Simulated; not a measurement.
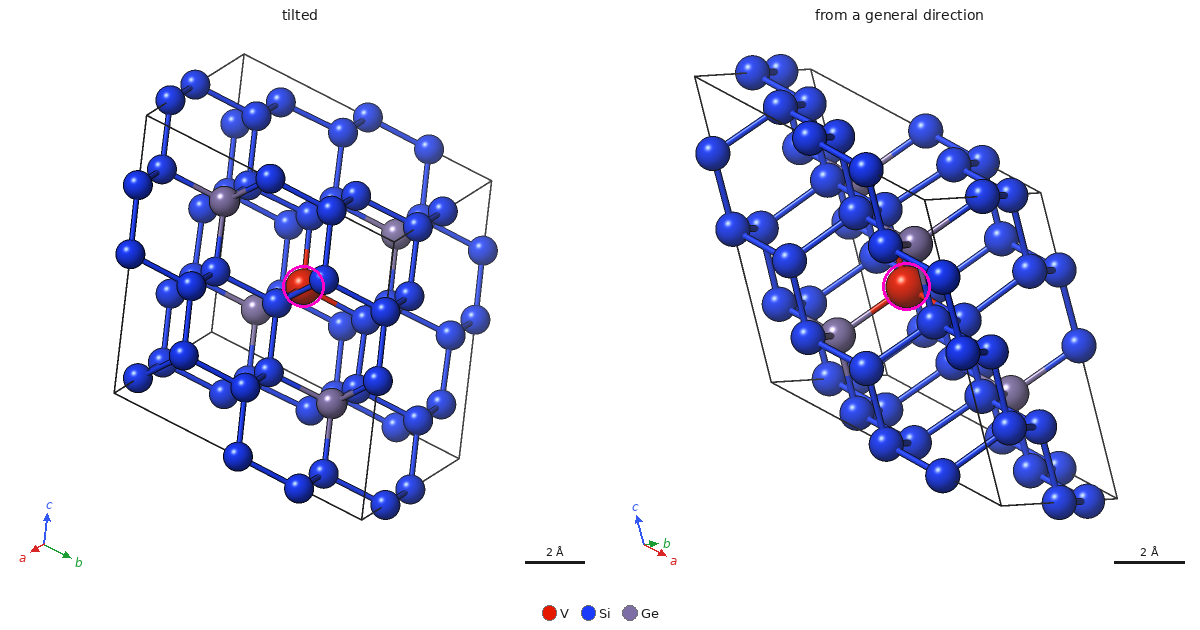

The crystal in a ball-and-stick representation, seen slightly off an axis and from a general direction. The parallelepiped is the supercell. The host is Si7Ge, in a cell of 32 sites, and the cell is neutral. A ring marks the defect's site.

Which defect is modelled here, and what are its neighbours?

Answer. Vanadium on a silicon site (a substitutional impurity). It is bonded to three Si and one Ge in a tetrahedral arrangement (about 2.4 Å to Si, 2.5 Å to Ge).

Level of theory: DFT PBE, scalar-relativistic, plane waves, PAW. Settings were plane waves up to 420 eV, a 3×3×3 k-point grid, Gaussian smearing of 0.02 eV, collinear spins.

Does the defective cell carry a moment?

Answer. Yes, 1.0 μB in the cell.

The atoms were relaxed in the host's cell with DFT PBE, scalar-relativistic, plane waves, PAW.

Timing: the PBE relaxation behind this (32 atoms in its input) took 3.8 min (wall time) on 4 threads of Arm Neoverse V1, with a peak memory of 2.2 GiB. The machine was shared, so the time is rough. The program was a development build.
